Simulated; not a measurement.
Geometry relaxation, with input and output: Ba6Ti6SO17 (part 3 of 3)

Continued. System: Ba6Ti6SO17 (defect cell, 30 atoms in the cell). Method: DFT PBEsol, scalar-relativistic, plane waves, PAW, no spin polarisation; cutoff 420 eV, 2×2×2 k-mesh, Gaussian smearing of 0.02 eV. The structure derives from a Materials Project entry. It belongs to a series of runs on one base structure; here: S_O, charge +0, atoms relaxed at the host's cell.

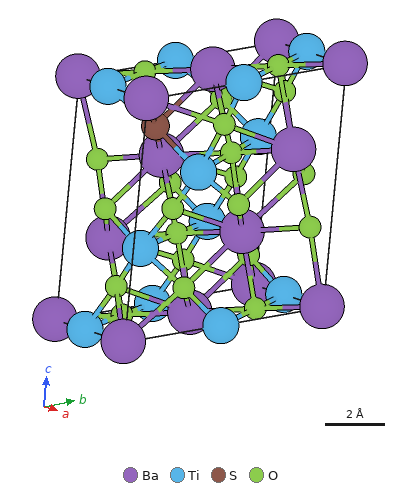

Fig. 1: The geometry at step 5 of the log (ball-and-stick view of the cell of the calculation, seen slightly off an axis).

What the program printed, continued:
```
--- Relaxed structure (8 steps of the walk, 8 accepted, 0 SCFs on fresh bases) ---
  F+E_penalty+E_count = -60487.06319039 eV   max|allowed force component| = 7.200e-3 eV/Å
  atoms:
    - { symbol: Ba, position: [0.32996702427824465, 0.3379880904206527, 0.6611029209163368] }
    - { symbol: Ba, position: [0.16840306058349191, 0.16476934298165263, 0.330676005987138] }
    - { symbol: Ba, position: [1.0039627993430456, 0.9909717644888782, 1.0059499949603985] }
    - { symbol: Ba, position: [0.8379880904206529, 0.8299670242782449, 0.6611029209163368] }
    - { symbol: Ba, position: [0.6647693429816528, 0.6684030605834921, 0.330676005987138] }
    - { symbol: Ba, position: [0.490971764488878, 0.5039627993430452, 0.005949994960398799] }
    - { symbol: Ti, position: [0.8497305796880185, 0.34973057968801846, 0.6367845030536348] }
    - { symbol: Ti, position: [0.6589204474869843, 0.1589204474869843, 0.3317914027394018] }
    - { symbol: Ti, position: [0.47835556704530924, 0.9783555670453092, 1.0088552018780657] }
    - { symbol: Ti, position: [0.326951007637202, 0.826951007637202, 0.6657293188724588] }
    - { symbol: Ti, position: [0.16441555123182156, 0.6644155512318215, 0.32683562995956744] }
    - { symbol: Ti, position: [0.9886483933428101, 0.4886483933428101, 0.9979665830406883] }
    - { symbol: S, position: [0.6715105334582867, 0.17151053345828676, 0.836096010042071] }
    - { symbol: O, position: [0.511553299146982, 0.011553299146981999, 0.5027164685957531] }
    - { symbol: O, position: [0.3318003386090424, 0.8318003386090425, 0.17886659438807118] }
    - { symbol: O, position: [0.1741473206070358, 0.6741473206070356, 0.8307354310743787] }
    - { symbol: O, position: [0.01147644882365545, 0.5114764488236554, 0.49576656891269083] }
    - { symbol: O, position: [0.8354722049269316, 0.33547220492693147, 0.1616805782249049] }
    - { symbol: O, position: [0.766114133385288, 0.266114133385288, 0.49160186878327267] }
    - { symbol: O, position: [0.5811324198548063, 0.0811324198548064, 0.18057279657532502] }
    - { symbol: O, position: [0.4110129519061488, 0.9110129519061487, 0.8474008530759914] }
    - { symbol: O, position: [0.2561904330649872, 0.7561904330649871, 0.5042614838063185] }
    - { symbol: O, position: [0.08800293173037416, 0.5880029317303741, 0.17185710641697013] }
    - { symbol: O, position: [0.9299611525408553, 0.4299611525408554, 0.8302014962935064] }
    - { symbol: O, position: [0.5960906776685152, 0.5994382479114099, 0.6576164830394127] }
    - { symbol: O, position: [0.42032769410485543, 0.4230776067314484, 0.33479904401584004] }
    - { symbol: O, position: [0.24447449232111645, 0.24543348468015175, 1.0099956032143376] }
    - { symbol: O, position: [0.09943824791140973, 0.09609067766851506, 0.6576164830394127] }
    - { symbol: O, position: [0.9230776067314485, 0.9203276941048554, 0.33479904401584004] }
    - { symbol: O, position: [0.7454334846801518, 0.7444744923211166, 1.0099956032143376] }
```

Trajectory as extended XYZ (Å, eV, eV/Å), 7 of the 8 frames kept, from step=1 to step=8:
```
30
Lattice="3.9499 0.0000 -5.6773 -3.9499 0.0000 -5.6773 0.0000 8.4854 -2.8387" Properties=species:S:1:pos:R:3:forces:R:3 step=1 energy=-60484.77352
Ba    0.0000    5.6569   -5.6567   -0.9191  -0.7163   0.6893
Ba    0.0000    2.8285   -2.8180   -0.0236   0.0588   0.0087
Ba    0.0000    8.4854  -14.1727    1.1932   0.8364  -0.7828
Ba    0.0000    5.6569  -11.3340    0.9191  -0.7163   0.6893
Ba    0.0000    2.8285   -8.4954    0.0236   0.0588   0.0087
Ba    0.0000    0.0000   -5.6567   -1.1932   0.8364  -0.7828
Ti    1.9750    5.6569   -8.4224    0.0000  -8.8164  -7.9385
Ti    1.9750    2.8285   -5.5838    0.0000   0.1483  -0.0884
Ti   -1.9750    8.4854  -11.2611    0.0000   3.1933   3.6411
Ti   -1.9750    5.6569   -8.4224    0.0000  -0.1459   0.0556
Ti   -1.9750    2.8285   -5.5838    0.0000   0.1057   0.0607
Ti    1.9750    8.4854  -11.2611    0.0000   0.0035   0.0073
S     1.9750    7.0461   -7.1767    0.0000   5.4909   4.7447
O     1.9750    4.2177   -4.3380    0.0000  -0.0044  -0.0017
O    -1.9750    1.3892   -7.1767    0.0000   0.4118   0.2562
O    -1.9750    7.0461   -7.1767    0.0000   0.0683   0.0237
O    -1.9750    4.2177   -4.3380    0.0000  -0.3726  -0.4193
O     1.9750    1.3892   -7.1767    0.0000  -0.0561  -0.0091
O     1.9750    4.2677   -7.1767    0.0000  -0.3505   0.2532
O     1.9750    1.4392   -4.3380    0.0000   0.0426  -0.0018
O    -1.9750    7.0961  -10.0153    0.0000  -0.0762   0.0739
O    -1.9750    4.2677   -7.1767    0.0000   0.0553  -0.0355
O    -1.9750    1.4392   -4.3380    0.0000  -0.0848   0.0664
O     1.9750    7.0961  -10.0153    0.0000   0.1396  -0.2362
O     0.0000    5.6569   -8.5842   -0.3493  -0.0292  -0.1138
O     0.0000    2.8285   -5.7455    0.0675  -0.0256  -0.0166
O     0.0000    8.4854   -5.7455   -0.1186  -0.0002  -0.0109
O     0.0000    5.6569   -2.9069    0.3493  -0.0292  -0.1138
O     0.0000    2.8285  -11.4228   -0.0675  -0.0256  -0.0166
O     0.0000    8.4854  -11.4228    0.1186  -0.0002  -0.0109
30
Lattice="3.9499 0.0000 -5.6773 -3.9499 0.0000 -5.6773 0.0000 8.4854 -2.8387" Properties=species:S:1:pos:R:3:forces:R:3 step=2 energy=-60486.38198
Ba   -0.1095    5.5684   -5.5764    1.0460   0.7016  -0.7284
Ba   -0.0033    2.8357   -2.8178    0.0974  -0.1242   0.0017
Ba    0.1407    8.5860  -14.2627   -1.2589  -0.7263   0.6898
Ba    0.1095    5.5684  -11.2537   -1.0460   0.7016  -0.7284
Ba    0.0033    2.8357   -8.4952   -0.0974  -0.1242   0.0017
Ba   -0.1407    0.1006   -5.7467    1.2589  -0.7263   0.6898
Ti    1.9750    5.5183   -8.5398    0.0000  -0.8182  -0.0722
Ti    1.9750    2.8251   -5.5809    0.0000  -0.2517   0.1637
Ti   -1.9750    8.5815  -11.1538    0.0000  -0.6262  -0.8890
Ti   -1.9750    5.6508   -8.4213    0.0000   0.3116  -0.2361
Ti   -1.9750    2.8158   -5.5906    0.0000  -0.4927  -0.5845
Ti    1.9750    8.4862  -11.2616    0.0000  -0.3793   0.3074
S     1.9750    7.1002   -7.1434    0.0000   0.4157  -0.0003
O     1.9750    4.2166   -4.3388    0.0000  -0.0354  -0.0969
O    -1.9750    1.4760   -7.1211    0.0000   0.6488   0.2203
O    -1.9750    7.0461   -7.1784    0.0000  -0.0487  -0.0303
O    -1.9750    4.1765   -4.3804    0.0000   0.4609   0.8173
O     1.9750    1.3846   -7.1729    0.0000   0.1061   0.0913
O     1.9750    4.2197   -7.1911    0.0000  -0.2765  -0.3089
O     1.9750    1.4519   -4.3173    0.0000   0.6750  -0.0029
O    -1.9750    7.1134   -9.9923    0.0000   0.3947   0.4032
O    -1.9750    4.2620   -7.1783    0.0000  -0.1750   0.2360
O    -1.9750    1.4374   -4.3329    0.0000   0.2635  -0.0671
O     1.9750    7.0800  -10.0381    0.0000  -0.0949  -0.3093
O    -0.0103    5.6308   -8.6134   -0.1236  -0.3844  -0.1853
O     0.0016    2.8236   -5.7476   -0.3220   0.0466   0.0498
O     0.0009    8.5028   -5.7268   -0.1625   0.4481   0.3509
O     0.0103    5.6308   -2.9361    0.1236  -0.3844  -0.1853
O    -0.0016    2.8236  -11.4249    0.3220   0.0466   0.0498
O    -0.0009    8.5028  -11.4042    0.1625   0.4481   0.3509
30
Lattice="3.9499 0.0000 -5.6773 -3.9499 0.0000 -5.6773 0.0000 8.4854 -2.8387" Properties=species:S:1:pos:R:3:forces:R:3 step=3 energy=-60486.74101
Ba   -0.0045    5.6164   -5.6676   -0.0575  -0.0480  -0.0254
Ba    0.0316    2.8150   -2.7825   -0.0112  -0.0986  -0.2258
Ba    0.0478    8.5617  -14.1738    0.0011  -0.0161  -0.0460
Ba    0.0045    5.6164  -11.3449    0.0575  -0.0480  -0.0254
Ba   -0.0316    2.8150   -8.4598    0.0112  -0.0986  -0.2258
Ba   -0.0478    0.0763   -5.6578   -0.0011  -0.0161  -0.0460
Ti    1.9750    5.3594   -8.6613    0.0000   0.8156   1.3805
Ti    1.9750    2.8143   -5.5845    0.0000  -0.1204   0.2125
Ti   -1.9750    8.6341  -11.1509    0.0000  -0.2797  -0.2180
Ti   -1.9750    5.6561   -8.4357    0.0000  -0.3867  -0.0237
Ti   -1.9750    2.8198   -5.5857    0.0000  -1.2583  -0.9773
Ti    1.9750    8.4810  -11.2344    0.0000   0.2949   0.1662
S     1.9750    7.0639   -7.1582    0.0000   0.0525  -0.2259
O     1.9750    4.2088   -4.3728    0.0000   0.6266  -0.1793
O    -1.9750    1.5615   -7.1248    0.0000  -0.2439   0.3304
O    -1.9750    7.0405   -7.1822    0.0000   0.0140   0.0049
O    -1.9750    4.1787   -4.3804    0.0000   0.5419  -0.0656
O     1.9750    1.4067   -7.1447    0.0000  -0.6545   0.2466
O     1.9750    4.0991   -7.2963    0.0000   0.5611   0.1725
O     1.9750    1.5365   -4.2248    0.0000  -0.1138  -0.5581
O    -1.9750    7.2503   -9.9089    0.0000  -0.4990   0.2016
O    -1.9750    4.2512   -7.1864    0.0000   0.5825   0.1611
O    -1.9750    1.4860   -4.2994    0.0000  -0.2447  -0.2019
O     1.9750    7.0163  -10.1057    0.0000   0.2453  -0.0520
O    -0.0036    5.4858   -8.6583   -0.2675   0.4999  -0.0756
O     0.0013    2.8298   -5.7286   -0.1805   0.0840   0.0547
O     0.0108    8.6274   -5.6820   -0.4491  -0.3878   0.1315
O     0.0036    5.4858   -2.9810    0.2675   0.4999  -0.0756
O    -0.0013    2.8298  -11.4059    0.1805   0.0840   0.0547
O    -0.0108    8.6274  -11.3593    0.4491  -0.3878   0.1315
30
Lattice="3.9499 0.0000 -5.6773 -3.9499 0.0000 -5.6773 0.0000 8.4854 -2.8387" Properties=species:S:1:pos:R:3:forces:R:3 step=5 energy=-60487.05799
Ba   -0.0440    5.6059   -5.6680    0.1181   0.0412  -0.0426
Ba    0.0123    2.8067   -2.8281   -0.0023  -0.0096  -0.0166
Ba    0.0422    8.5337  -14.1765    0.1055   0.0333  -0.0500
Ba    0.0440    5.6059  -11.3453   -0.1181   0.0412  -0.0426
Ba   -0.0123    2.8067   -8.5054    0.0023  -0.0096  -0.0166
Ba   -0.0422    0.0483   -5.6605   -0.1055   0.0333  -0.0500
Ti    1.9750    5.4026   -8.6212    0.0000  -0.0199   0.0579
Ti    1.9750    2.8245   -5.5829    0.0000  -0.0251  -0.0304
Ti   -1.9750    8.5624  -11.1388    0.0000  -0.0581   0.1050
Ti   -1.9750    5.6538   -8.4432    0.0000   0.0117  -0.0186
Ti   -1.9750    2.7669   -5.6382    0.0000   0.0014   0.0446
Ti    1.9750    8.4666  -11.2151    0.0000  -0.0109  -0.0408
S     1.9750    7.0925   -7.1571    0.0000  -0.1087   0.0540
O     1.9750    4.2739   -4.4011    0.0000  -0.0198   0.0263
O    -1.9750    1.5225   -7.1243    0.0000   0.0338   0.0737
O    -1.9750    7.0503   -7.1711    0.0000  -0.0227  -0.0185
O    -1.9750    4.1991   -4.3785    0.0000   0.0493   0.0623
O     1.9750    1.3718   -7.1092    0.0000  -0.0152   0.0205
O     1.9750    4.1694   -7.2544    0.0000   0.0288  -0.0369
O     1.9750    1.5324   -4.2735    0.0000   0.0227  -0.0011
O    -1.9750    7.1999   -9.9051    0.0000  -0.0148  -0.0165
O    -1.9750    4.2832   -7.1814    0.0000  -0.0146  -0.0164
O    -1.9750    1.4556   -4.3292    0.0000  -0.0086  -0.0090
O     1.9750    7.0354  -10.0725    0.0000   0.0701  -0.0191
O    -0.0110    5.5789   -8.6566   -0.0244   0.0036   0.0129
O    -0.0093    2.8449   -5.7398   -0.0198  -0.0326  -0.0008
O    -0.0063    8.5666   -5.6440    0.0051   0.0143  -0.0212
O     0.0110    5.5789   -2.9793    0.0244   0.0036   0.0129
O     0.0093    2.8449  -11.4171    0.0198  -0.0326  -0.0008
O     0.0063    8.5666  -11.3213   -0.0051   0.0143  -0.0212
30
Lattice="3.9499 0.0000 -5.6773 -3.9499 0.0000 -5.6773 0.0000 8.4854 -2.8387" Properties=species:S:1:pos:R:3:forces:R:3 step=6 energy=-60487.06072
Ba   -0.0289    5.6126   -5.6681   -0.0502  -0.0182   0.0241
Ba    0.0169    2.8063   -2.8304    0.0219  -0.0095  -0.0195
Ba    0.0527    8.5377  -14.1835   -0.0353  -0.0081   0.0124
Ba    0.0289    5.6126  -11.3454    0.0502  -0.0182   0.0241
Ba   -0.0169    2.8063   -8.5077   -0.0219  -0.0095  -0.0195
Ba   -0.0527    0.0524   -5.6675    0.0353  -0.0081   0.0124
Ti    1.9750    5.3969   -8.6091    0.0000   0.0797  -0.1552
Ti    1.9750    2.8130   -5.5890    0.0000  -0.0179   0.1069
Ti   -1.9750    8.5549  -11.1305    0.0000   0.1057  -0.0951
Ti   -1.9750    5.6505   -8.4393    0.0000  -0.0707   0.0129
Ti   -1.9750    2.7741   -5.6341    0.0000   0.0514   0.0209
Ti    1.9750    8.4738  -11.2258    0.0000  -0.1007   0.0890
S     1.9750    7.0974   -7.1647    0.0000   0.0150   0.0322
O     1.9750    4.2633   -4.3965    0.0000   0.0119  -0.0140
O    -1.9750    1.5164   -7.1117    0.0000  -0.0232  -0.0158
O    -1.9750    7.0489   -7.1754    0.0000   0.0227  -0.0052
O    -1.9750    4.2090   -4.3751    0.0000  -0.0224  -0.0028
O     1.9750    1.3714   -7.1059    0.0000   0.0292  -0.0076
O     1.9750    4.1675   -7.2541    0.0000  -0.0018   0.0291
O     1.9750    1.5316   -4.2740    0.0000   0.0108  -0.0082
O    -1.9750    7.1879   -9.9117    0.0000  -0.0248   0.0155
O    -1.9750    4.2776   -7.1773    0.0000   0.0119  -0.0054
O    -1.9750    1.4590   -4.3225    0.0000  -0.0004  -0.0198
O     1.9750    7.0489  -10.0818    0.0000   0.0110  -0.0185
O    -0.0144    5.5792   -8.6524    0.0243  -0.0040   0.0101
O    -0.0111    2.8401   -5.7378   -0.0110   0.0033  -0.0120
O    -0.0024    8.5712   -5.6498    0.0103  -0.0071   0.0054
O     0.0144    5.5792   -2.9751   -0.0243  -0.0040   0.0101
O     0.0111    2.8401  -11.4152    0.0110   0.0033  -0.0120
O     0.0024    8.5712  -11.3271   -0.0103  -0.0071   0.0054
30
Lattice="3.9499 0.0000 -5.6773 -3.9499 0.0000 -5.6773 0.0000 8.4854 -2.8387" Properties=species:S:1:pos:R:3:forces:R:3 step=7 energy=-60487.06319
Ba   -0.0317    5.6097   -5.6688    0.0037  -0.0010  -0.0040
Ba    0.0144    2.8059   -2.8302    0.0001   0.0010   0.0008
Ba    0.0513    8.5358  -14.1814    0.0033  -0.0018   0.0023
Ba    0.0317    5.6097  -11.3461   -0.0037  -0.0010  -0.0040
Ba   -0.0144    2.8059   -8.5075   -0.0001   0.0010   0.0008
Ba   -0.0513    0.0505   -5.6654   -0.0033  -0.0018   0.0023
Ti    1.9750    5.4033   -8.6173    0.0000   0.0040   0.0000
Ti    1.9750    2.8154   -5.5850    0.0000  -0.0029   0.0018
Ti   -1.9750    8.5605  -11.1340    0.0000  -0.0020  -0.0058
Ti   -1.9750    5.6489   -8.4408    0.0000  -0.0022  -0.0031
Ti   -1.9750    2.7733   -5.6333    0.0000   0.0020  -0.0010
Ti    1.9750    8.4681  -11.2200    0.0000  -0.0053  -0.0054
S     1.9750    7.0946   -7.1595    0.0000   0.0056   0.0055
O     1.9750    4.2657   -4.3969    0.0000   0.0012   0.0017
O    -1.9750    1.5177   -7.1139    0.0000   0.0017  -0.0003
O    -1.9750    7.0491   -7.1742    0.0000   0.0039   0.0045
O    -1.9750    4.2068   -4.3763    0.0000   0.0002   0.0020
O     1.9750    1.3719   -7.1068    0.0000  -0.0005   0.0032
O     1.9750    4.1714   -7.2558    0.0000   0.0038   0.0010
O     1.9750    1.5322   -4.2725    0.0000   0.0012   0.0035
O    -1.9750    7.1905   -9.9110    0.0000   0.0072  -0.0045
O    -1.9750    4.2788   -7.1790    0.0000  -0.0003  -0.0042
O    -1.9750    1.4583   -4.3257    0.0000  -0.0009  -0.0019
O     1.9750    7.0446  -10.0774    0.0000  -0.0019   0.0017
O    -0.0132    5.5801   -8.6541    0.0024  -0.0023   0.0009
O    -0.0109    2.8409   -5.7387    0.0010  -0.0010  -0.0008
O    -0.0038    8.5702   -5.6484   -0.0033  -0.0023   0.0015
O     0.0132    5.5801   -2.9768   -0.0024  -0.0023   0.0009
O     0.0109    2.8409  -11.4160   -0.0010  -0.0010  -0.0008
O     0.0038    8.5702  -11.3257    0.0033  -0.0023   0.0015
30
Lattice="3.9499 0.0000 -5.6773 -3.9499 0.0000 -5.6773 0.0000 8.4854 -2.8387" Properties=species:S:1:pos:R:3:forces:R:3 step=8 energy=-60487.06319
Ba   -0.0317    5.6097   -5.6688    0.0037  -0.0010  -0.0040
Ba    0.0144    2.8059   -2.8302    0.0001   0.0010   0.0008
Ba    0.0513    8.5358  -14.1814    0.0032  -0.0018   0.0023
Ba    0.0317    5.6097  -11.3461   -0.0037  -0.0010  -0.0040
Ba   -0.0144    2.8059   -8.5075   -0.0001   0.0010   0.0008
Ba   -0.0513    0.0505   -5.6654   -0.0032  -0.0018   0.0023
Ti    1.9750    5.4033   -8.6173    0.0000   0.0040   0.0000
Ti    1.9750    2.8154   -5.5850    0.0000  -0.0029   0.0018
Ti   -1.9750    8.5605  -11.1340    0.0000  -0.0020  -0.0058
Ti   -1.9750    5.6489   -8.4408    0.0000  -0.0022  -0.0031
Ti   -1.9750    2.7733   -5.6333    0.0000   0.0020  -0.0010
Ti    1.9750    8.4681  -11.2200    0.0000  -0.0053  -0.0054
S     1.9750    7.0946   -7.1595    0.0000   0.0056   0.0055
O     1.9750    4.2657   -4.3969    0.0000   0.0012   0.0017
O    -1.9750    1.5177   -7.1139    0.0000   0.0017  -0.0003
O    -1.9750    7.0491   -7.1742    0.0000   0.0039   0.0045
O    -1.9750    4.2068   -4.3763    0.0000   0.0002   0.0020
O     1.9750    1.3719   -7.1068    0.0000  -0.0005   0.0032
O     1.9750    4.1714   -7.2558    0.0000   0.0038   0.0010
O     1.9750    1.5322   -4.2725    0.0000   0.0012   0.0035
O    -1.9750    7.1905   -9.9110    0.0000   0.0072  -0.0045
O    -1.9750    4.2788   -7.1790    0.0000  -0.0003  -0.0042
O    -1.9750    1.4583   -4.3257    0.0000  -0.0009  -0.0019
O     1.9750    7.0446  -10.0774    0.0000  -0.0019   0.0017
O    -0.0132    5.5801   -8.6541    0.0024  -0.0023   0.0009
O    -0.0109    2.8409   -5.7387    0.0010  -0.0010  -0.0008
O    -0.0038    8.5702   -5.6484   -0.0033  -0.0023   0.0015
O     0.0132    5.5801   -2.9768   -0.0024  -0.0023   0.0009
O     0.0109    2.8409  -11.4160   -0.0010  -0.0010  -0.0008
O     0.0038    8.5702  -11.3257    0.0033  -0.0023   0.0015
```

Results in brief:

| quantity | value |
| --- | --- |
| outcome | converged |
| electrons treated | 240 |
| free energy | −60487.0632 eV |
| Fermi energy | 11.882 eV |
| gap on the k-point mesh | 1.80 eV |
| final volume | 380.57 Å³ |
| largest force (length of the vector) at the end | 0.009 eV/Å |
| hardware | 8 threads of Arm Neoverse V2, 24 GiB of memory available, shared host |
| wall time | 32 s (CPU time 3.9 min) |
| peak memory | 1.2 GiB |
